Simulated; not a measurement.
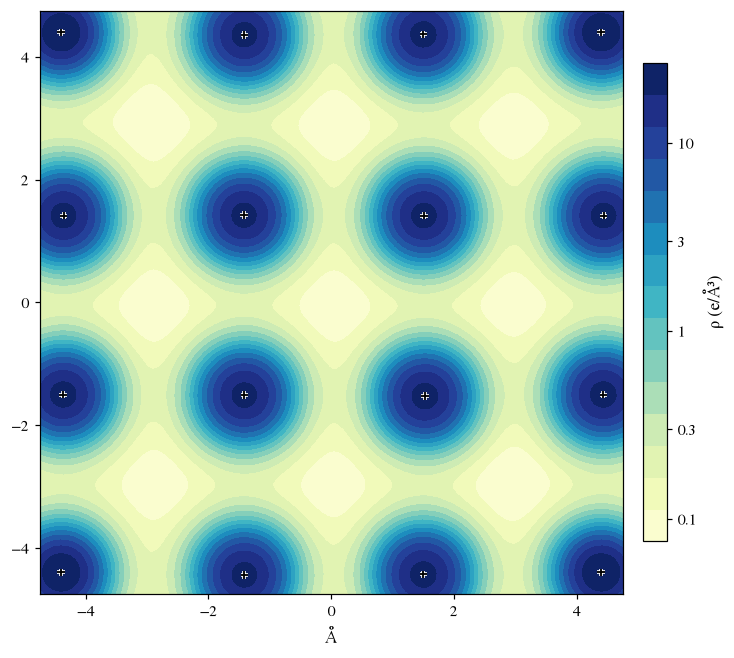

The valence pseudo-density on a plane through atoms (crosses mark nuclei in the plane).

Computed with an electronic-structure code, DFT PBE, scalar-relativistic, plane waves, PAW.

Candidates:
A. ZnSb, a = 6.28 Å, b = 7.81 Å, c = 8.22 Å, α = 90.00°, β = 90.00°, γ = 90.00°. Space group Pbca.
B. CdAg₂₅ (cell with a defect), a = 8.80 Å, b = 8.80 Å, c = 8.80 Å, α = 60.00°, β = 60.00°, γ = 60.00°. Computed without spin polarisation.
C. Pd₈S (slab), a = 3.94 Å, b = 3.94 Å, c = 24.91 Å, α = 90.00°, β = 90.00°, γ = 90.00°. 

Which system is this?

Candidate B: CdAg₂₅ on the (110) plane of the calculation cell, which holds Cd and Ag. Ag–Ag (2.91 Å): ρ is about 0.21 e/Å³ halfway. Cd–Ag (2.90 Å): ρ at the midpoint is about 0.21 e/Å³.

Cost: 3 timed runs behind this (inputs of 9 to 26 atoms) needed 72 s to 2.5 min of wall time each, on 2 to 8 threads of various AMD EPYC and Intel Xeon processors. The hosts were shared, so the times are rough. The program was a development build.
